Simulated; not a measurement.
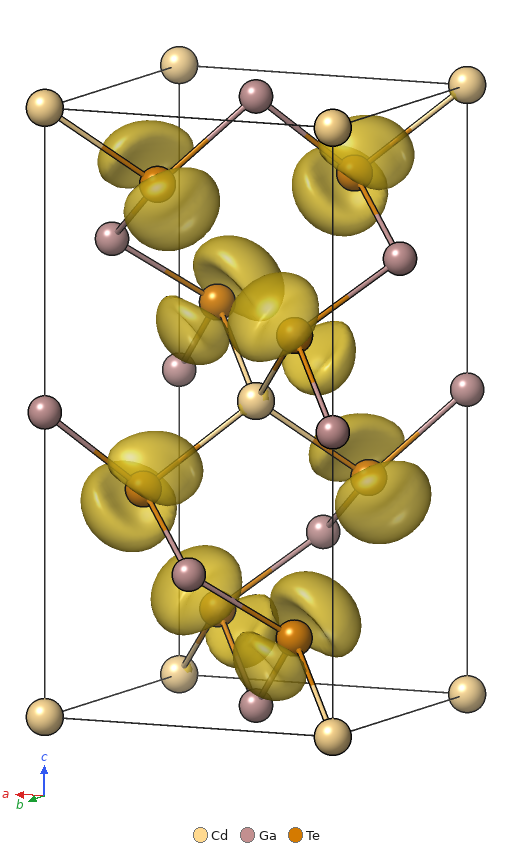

Figure. CdGa2Te4. Density of the Kohn–Sham states from −0.6 to 0.0 eV about the valence-band maximum (the top of the valence band), scaled to one electron a cell: yellow surface at 0.015 1/Å³, in the conventional cell seen at an oblique angle.

Space group I-4; not relaxed (largest force 0.7 eV/Å); the calculation finds a residual pressure of about 4 GPa at this fixed cell. Spin-orbit coupling, left out here, splits and shifts the levels of such heavy elements, by tenths of an eV up to several eV.

All numbers below come from DFT PBE, scalar-relativistic, plane waves, PAW.

The plotted fields are those of the smooth pseudo-waves, so they aren't physical inside the PAW spheres.

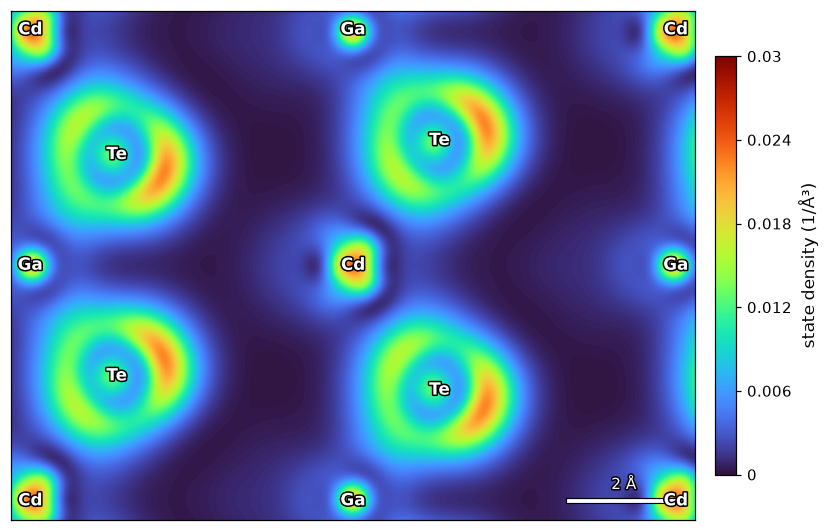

The same field as a map on the (110) plane of the conventional cell.

> What is the character of these states?

Projected on a minimal set of atomic orbitals (Löwdin), they are Te 5p (95 %).
In space (atomic cells sized by Bader volumes) the density divides as Te about 90 %, Ga little and Cd little.

Of two timed runs behind this (inputs of 7 atoms), the shorter took 77 s of wall time and the longer 2 min, on 2 threads of Arm Neoverse N1. Launch command: `dft run input.yaml --threads 2 --pin off --max-ram 4096MiB --backend cpu --events-out ev --progress --plain --runs-dir out`. The hosts were shared, so the times are rough. The program was a development build.
